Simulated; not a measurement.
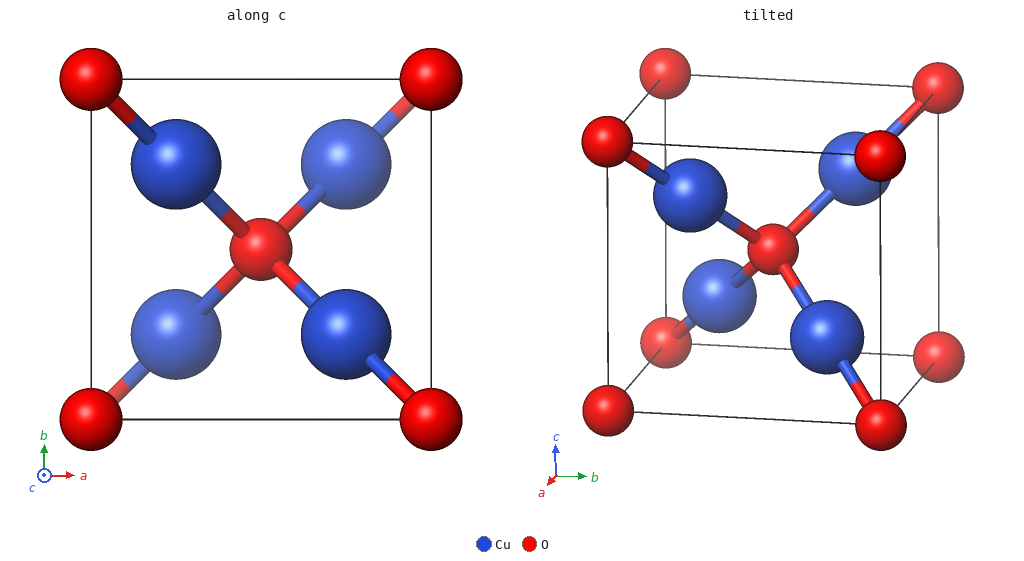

An orthographic ball-and-stick view of the structure, along the c axis and slightly off an axis. The edges of the simulation cell are marked.

Input deck:
```yaml
crystal:
  lattice:
    - [4.2223527961, 0.0, 0.031667646]
    - [0.0, 4.2223527961, 0.0]
    - [0.031667646, 0.0, 4.2223527961]
  atoms:
    - { symbol: Cu, position: [0.25, 0.25, 0.25] }
    - { symbol: Cu, position: [0.25, 0.75, 0.75] }
    - { symbol: Cu, position: [0.75, 0.75, 0.25] }
    - { symbol: Cu, position: [0.75, 0.25, 0.75] }
    - { symbol: O, position: [0.0, 0.0, 0.0] }
    - { symbol: O, position: [0.5, 0.5, 0.5] }
basis:
  ecutwfc: 420
kpoints:
  mp_grid: { grid: [8, 8, 8] }
hamiltonian:
  xc: pbesol
scf:
  occupations: { method: gaussian, width: 0.05 }
output:
  forces: true
  stress: true
  eigenvalues: true
  write_density: true
  write_potential: true
  elf: true
  volumetric_format: npy
```
Run as:
```sh
dft run input.yaml --threads 1 --pin off --max-ram 2560MiB --backend cpu --events-out ev --progress --plain --runs-dir out
```

The calculation used DFT PBEsol, scalar-relativistic, plane waves, PAW, with a cutoff energy of 420 eV, 8×8×8 k-mesh, Gaussian smearing of 0.05 eV, no spin polarisation.

> Predict the gap.

A semiconductor at this level, with a gap of 0.55 eV on the k-mesh (the true edges may lie between mesh points, so the gap can be somewhat smaller).

> What pressure does the calculation give for this cell?

The computed pressure is 0.0 GPa, close to zero. The stress isn't hydrostatic: its largest component is 1.1 GPa in size.

The cell started as a structure as deposited in the Crystallography Open Database. The cell was then strained or its atoms displaced on purpose. An electronic-structure calculation with the program was run on it.

Run time: the PBEsol single point behind this (6 atoms in its input) took 28 s of wall time on one thread of virtual AMD Turin (Zen 5), with a peak memory of 0.58 GiB. The host was shared, so the time is rough. The program was a development build.
